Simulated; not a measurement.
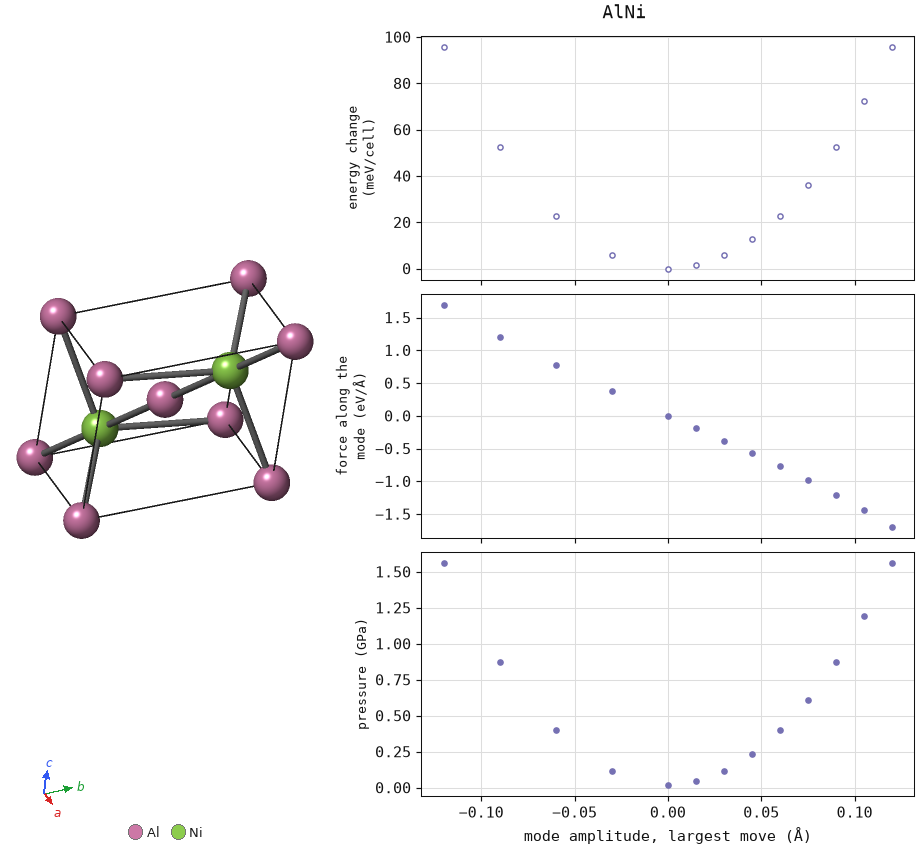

Calculation: a normal mode of the cell frozen into a crystal at growing amplitude, by plane-wave density functional theory with PAW datasets, free energies less that of the undisturbed cell, pressure positive in compression; scalar-relativistic. Level: PBEsol, no spin polarisation.

| setting | value |
| --- | --- |
| wave cutoff | 420 eV |
| k mesh | 18×18×18 |
| occupations | Gaussian |
| smearing width | 0.15 eV |
| k shift | (0, 0, 0) (mesh steps) |
| start | relaxed |

Starting cell:
```
CELL_PARAMETERS angstrom
-2.86217 0.00000 -2.86217
0.00000 -2.86217 -2.86217
-2.86217 -2.86217 0.00000
ATOMIC_POSITIONS crystal
Al 0.50000 0.50000 0.50000
Al 0.00000 0.00000 0.00000
Ni 0.25000 0.25000 0.25000
Ni 0.75000 0.75000 0.75000
```

Displacement pattern for amplitude 1 (x, y, z for each atom, in the order of the cell):
| atom | x | y | z |
| --- | --- | --- | --- |
| Al1 | 0.00 | 0.00 | 0.00 |
| Al2 | 0.00 | 0.00 | 0.00 |
| Ni3 | 0.00 | 0.00 | −1.00 |
| Ni4 | 0.00 | 0.00 | 1.00 |

**Figure.** Energy change, force along the mode and pressure against mode amplitude for AlNi, space group Pm-3m (No. 221). The cell is drawn beside the plot.

The points at mode amplitude −0.09, −0.03, 0.06 and 0.12 follow from computed ones by symmetry.

The energy rises on both sides of the starting structure, which is therefore the lowest of these points. The energy change is 95.8 meV/cell at mode amplitude −0.120 Å and 95.8 meV/cell at 0.120 Å; the lowest computed point is at mode amplitude 0.000 Å (0.0 meV/cell), in a single well. The force along the mode falls from 1.69 eV/Å at mode amplitude −0.120 Å to −1.69 eV/Å at 0.120 Å, and changes sign near 0.000 Å. The pressure goes from 1.561 GPa at mode amplitude −0.120 Å to 1.561 GPa at 0.120 Å, not monotonically, with a low of 0.019 GPa at 0.000 Å. The harmonic force constant k (E = k x²/2 near the start) is 12.5 eV/Å².

Keep in mind: no spin polarisation, a magnetic state may lie lower.

Cost: 9 of the runs behind this (PBEsol single point; inputs of 4 atoms) took 6.4 to 16 s of wall time each (median 12 s), on 2 threads of Arm Neoverse V2. Launch command: `dft run input.yaml --threads 2 --pin off --max-ram 5120MiB --backend cpu --events-out ev --progress --plain --runs-dir out`. The hosts were shared, so the times are rough. The program was a development build.
